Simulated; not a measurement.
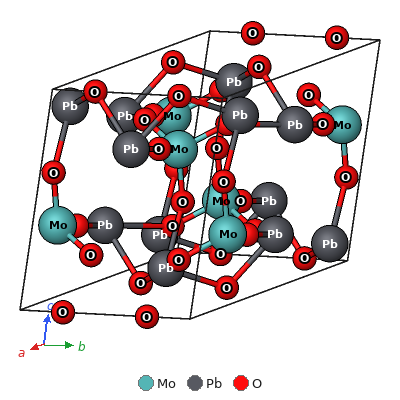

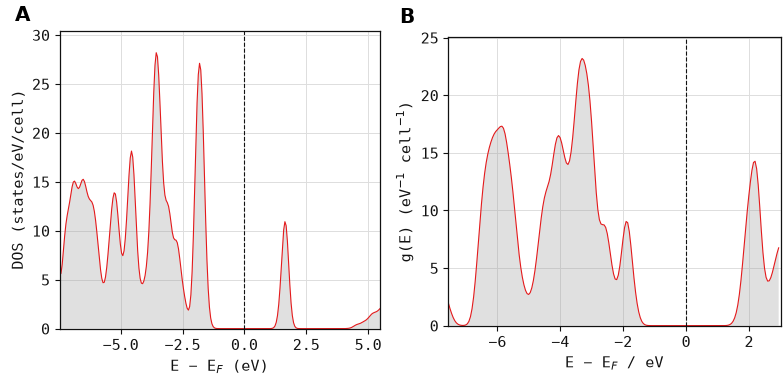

The first picture shows a structure, the second two computed total densities of states of different materials (energies from the Fermi level, put mid-gap where there is a gap; curves built from the levels of the k mesh are broadened by Gaussians of 0.3 to 0.4 eV). The structure was calculated with DFT, r2SCAN, plane waves, PAW, no spin polarisation.

### Which plot belongs to the structure shown?

B. The structure is MoPb₂O₅, space group C2/m (No. 12), 16 atoms in the cell, and the calculation gives a gap of 3.1 eV. The other plot: A is CsAuF₄, space group Immm (No. 71), 12 atoms in the cell (r2SCAN, gap 2.9 eV).

Of two timed runs behind this (r2SCAN single point; inputs of 12 to 16 atoms), the shorter took 6.8 s of wall time and the longer 72 s, on one NVIDIA H100 GPU, with 2 threads of AMD EPYC 7R13 (Zen 3). The hosts were shared, and the program was a development build.
